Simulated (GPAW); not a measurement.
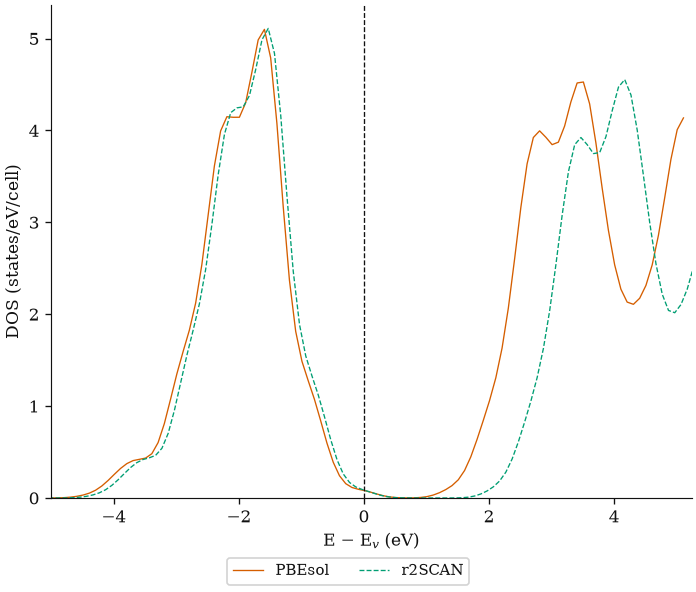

Total densities of states of BaH2, space group P6_3/mmc (No. 194), 6 atoms in the cell (a = 4.462 Å, c = 6.055 Å (hexagonal axes)), by two methods on the same cell. The DOS curves are built from the levels of the k mesh with Gaussians 0.55 eV wide, which also blur the band edges; ripples of that width can come from the mesh. Each is counted from its own valence-band top.

**What changes from one method to the other?**

PBEsol gives a gap of 1.46 eV and r2SCAN gives a gap of 2.16 eV.

Settings. PBEsol: PAW data sets generated in the run's folder for this functional, no spin polarisation, no spin-orbit coupling, 6×6×4 k mesh, 600 eV cutoff, Fermi-Dirac smearing of 0.05 eV (GPAW). r2SCAN: GPAW PAW data sets (gpaw-data 1.2.1), no spin polarisation, no spin-orbit coupling, 6×6×4 k mesh, 600 eV cutoff, Fermi-Dirac smearing of 0.05 eV (GPAW 26.7.0).

Gaps are the smallest over all k points computed. Spin-orbit coupling is left out, which matters for Ba. LDA, GGA and most meta-GGA functionals understate gaps. The usual form of BaH2 is orthorhombic (cotunnite). r2SCAN: the PAW data sets were made with another functional.

Wall times with 6 atoms in the input: PBEsol band structure, 3.5 min on one thread of Arm Neoverse V1; r2SCAN band structure, 7.9 min on one thread of Intel Xeon Platinum 8375C (Ice Lake). This isn't a like-for-like benchmark. The hosts were shared with other jobs, which can slow a run.
